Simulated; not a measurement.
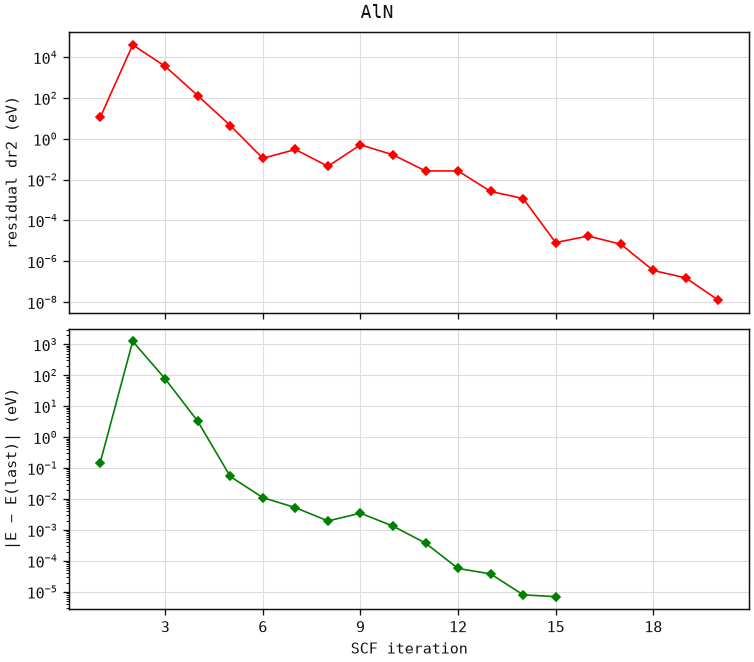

Convergence history. SCF iterations of a calculation: density residual dr2, distance of the Harris–Foulkes energy from its last value. AlN (slab, 12 atoms in the cell); DFT PBE, scalar-relativistic, plane waves, PAW; cutoff 420 eV, 9×9×1 k-mesh, Gaussian smearing of 0.05 eV. Energy differences below 3 × 10⁻⁶ eV aren't drawn. The starting density is a sum of atomic densities corrected by a trained network.

Converged, in 20 iterations. The residual falls unevenly and jumps up by a factor of two or more 4 times on the way down, most sharply at step 2 (by about 4 orders of magnitude). The residual starts near 10 and ends near 10⁻⁸ eV.

Run time: the PBE single point behind this (12 atoms in its input) took 12 s of wall time on one thread of virtual AMD Turin (Zen 5), with a peak memory of 0.46 GiB. The host was shared, and the program was a development build.
